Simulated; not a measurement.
Consider this structure.

```
C
1.0
     0.00000    0.00000    7.13485
    -4.92948    4.26905    3.56743
    -4.92948   -4.26905    3.56743
C
33
Cartesian
  0.0000 0.0000 0.0000
  -9.8543 -0.0014 10.6474
  -6.1721 -2.1457 10.6720
  -6.1481 -2.1406 7.1975
  -7.4006 -0.0062 10.6819
  -7.3969 0.0102 7.1226
  -3.7061 -2.1297 7.1436
  -3.7004 -2.1352 3.5929
  -4.9374 -0.0435 3.6739
  -4.9449 -0.0013 6.9798
  -6.2132 2.1570 10.7921
  -6.1603 2.1324 7.0017
  -2.4813 -0.0009 7.0598
  -2.4423 -0.0018 3.6330
  -3.6942 2.1355 6.8928
  -3.6477 2.1377 3.4751
  -8.6304 -0.6813 7.1507
  -8.6195 -0.7124 10.5624
  -4.9330 -2.8499 3.5784
  -4.9238 -2.8531 7.1532
  -6.1701 -0.7310 10.7317
  -6.1616 -0.7077 7.0940
  -7.4126 1.4278 10.7579
  -7.3935 1.4281 7.1022
  -3.7035 -0.7171 3.6280
  -3.7092 -0.7104 7.0609
  -4.9871 1.4013 10.6486
  -4.9421 1.4240 6.8948
  -1.2573 -0.7121 7.1481
  -1.2250 -0.7120 3.5253
  -2.4759 1.4227 6.9836
  -2.4144 1.4021 3.6883
  -4.2848 1.6181 9.3437
```

> Give a crystallographic description of this input.

The element is carbon. There is no symmetry operation other than the lattice translations (P1). The cell holds 33 atoms. The contacts within bonding distance build C layers parallel to (211).

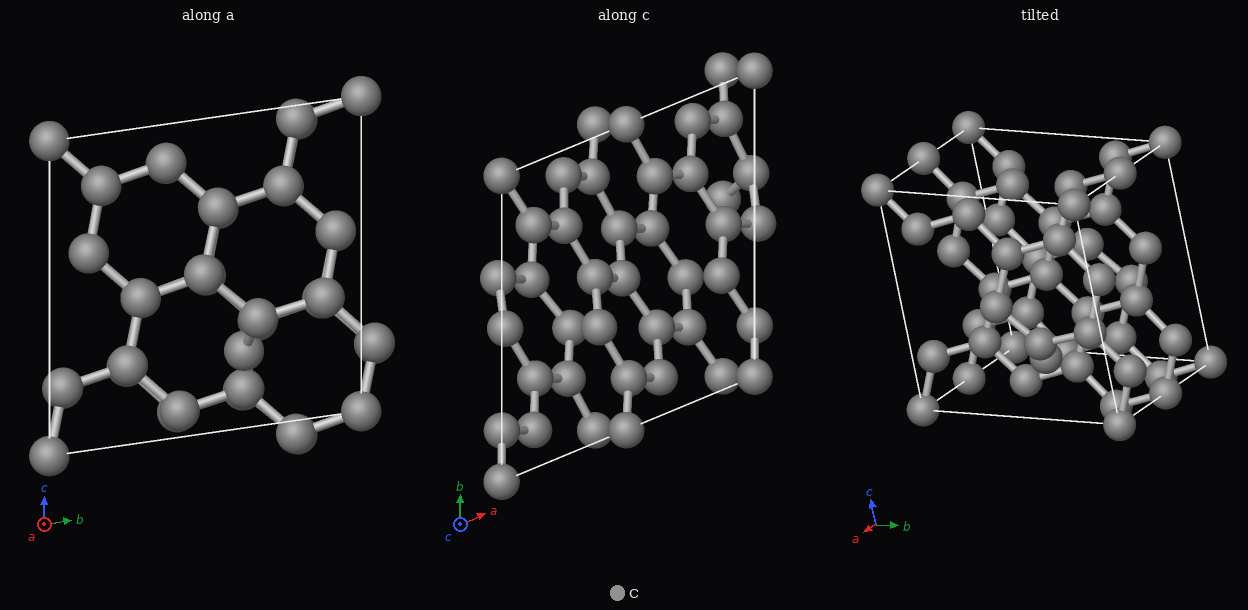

Shown here is a ball-and-stick view of the crystal, taken along the a axis, along the c axis and slightly off an axis. Thin lines show the simulation cell, with boundary atoms drawn in all their periodic places. Colours: carbon grey.

Provenance: a structure listed in the Materials Project, repeated into a supercell with a point defect put in. Later steps of the study changed the cell or its atoms. It was set up as input for a calculation with the program.
